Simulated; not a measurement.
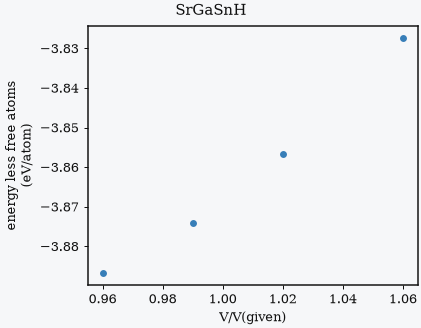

The plot gives the computed energy less free atoms against V/V(given) for SrGaSnH, space group P3m1 (No. 156).

The given structure:
```
CELL_PARAMETERS angstrom
4.48290 0.00000 0.00000
-2.24150 3.88230 0.00000
0.00000 0.00000 5.19120
ATOMIC_POSITIONS crystal
Sr 0.00000 0.00000 0.00000
Ga 0.66667 0.33333 0.60060
Sn 0.33333 0.66667 0.45210
H 0.66667 0.33333 0.93660
```

How it was computed, with an electronic-structure code: periodic Kohn-Sham DFT of a crystal at fixed atoms, scaled to the stated factor times the given cell; pressure positive in compression, energy less spherical unpolarised free atoms. Level: LDA.

method all-electron LAPW; relativity scalar; k mesh 7×7×5; occupations Fermi–Dirac; smearing width 0.03 eV; basis error target 1 (meV/atom); nucleus Gaussian.

V(given) is 22.59 Å³/atom.

From this curve and the settings, what does the calculation give for the pressure at the same points?

The pressure falls from −2.341 GPa at V/V(given) 0.96 to −5.743 GPa at 1.06.

| V/V(given) | pressure (GPa) |
| --- | --- |
| 0.96 | −2.341 |
| 0.99 | −3.590 |
| 1.02 | −4.629 |
| 1.06 | −5.743 |

Caveats: small gap, it may come from the mesh; the volumes run don't bracket the minimum of the energy, so any equilibrium value is extrapolated; shape and atomic fractions are frozen while scaling, which makes layered, chain and framework solids too stiff.

Run times: 4 timed runs behind this (inputs of 4 atoms) took 2 to 2.2 min of wall time each, on one thread of Arm Neoverse V1. Launch command: `dft run input.yaml --threads 1 --pin off --max-ram 4096MiB --backend cpu --events-out ev --progress --plain --runs-dir out`. The hosts were shared, so the times are rough. The program was a development build.
